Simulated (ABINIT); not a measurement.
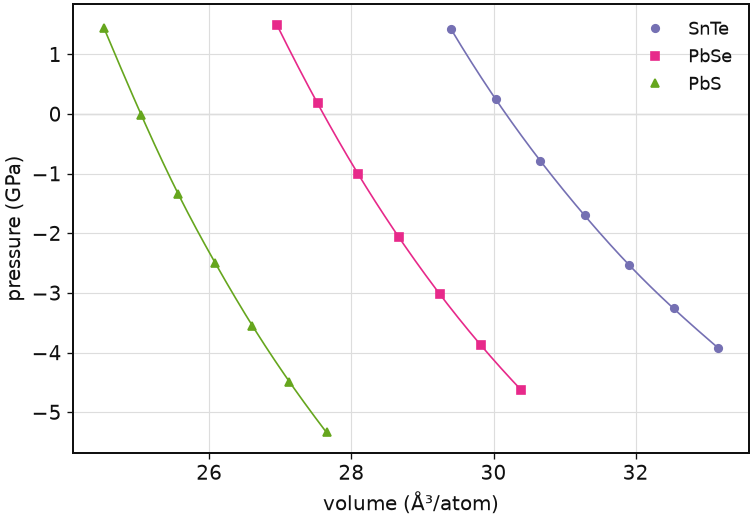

The figure shows the pressure against volume, with one curve for each compound, for PbS, PbSe and SnTe (all in space group Fm-3m (No. 225)).

Computed with ABINIT 10.8.3: plane-wave DFT, no spin polarisation; energies at scaled volumes of the given cell, shape and fractions fixed, counted from the fit's minimum, third-order Birch-Murnaghan fit. Level: LDA-PZ.

| setting | value |
| --- | --- |
| occupations | Fermi–Dirac |
| smearing width | 0.05 eV |
| potentials | JTH PAW LDA v2.0 sp |

Settings that differ: SnTe: wave cutoff 408 eV, k mesh 7×7×7; PbSe: wave cutoff 408 eV, k mesh 8×8×8; PbS: wave cutoff 544 eV, k mesh 8×8×8.

Give the values behind the plot as a table.

SnTe:
```
volume (Å³/atom)  pressure (GPa)
           29.40            1.42
           30.03            0.25
           30.66           -0.78
           31.28           -1.70
           31.91           -2.53
           32.53           -3.26
           33.16           -3.92
```

PbSe:
```
volume (Å³/atom)  pressure (GPa)
           26.95            1.50
           27.52            0.18
           28.10           -1.01
           28.67           -2.07
           29.24           -3.02
           29.82           -3.87
           30.39           -4.63
```

PbS:
```
volume (Å³/atom)  pressure (GPa)
           24.52            1.44
           25.04           -0.01
           25.56           -1.34
           26.09           -2.50
           26.61           -3.55
           27.13           -4.49
           27.65           -5.34
```

Note: pressures at fixed basis lie under the slope of the energies; spin-orbit coupling left out, heavy elements (PbSe, PbS).

Cost: 3 timed runs behind this (LDA-PZ equation of state; inputs of 2 atoms) took 29 to 74 s of wall time each, on one thread of Arm Neoverse V1 or Arm Neoverse V2. Launch command: `abinit run.abi > log 2>&1`. The hosts were shared with other jobs, which can slow a run.
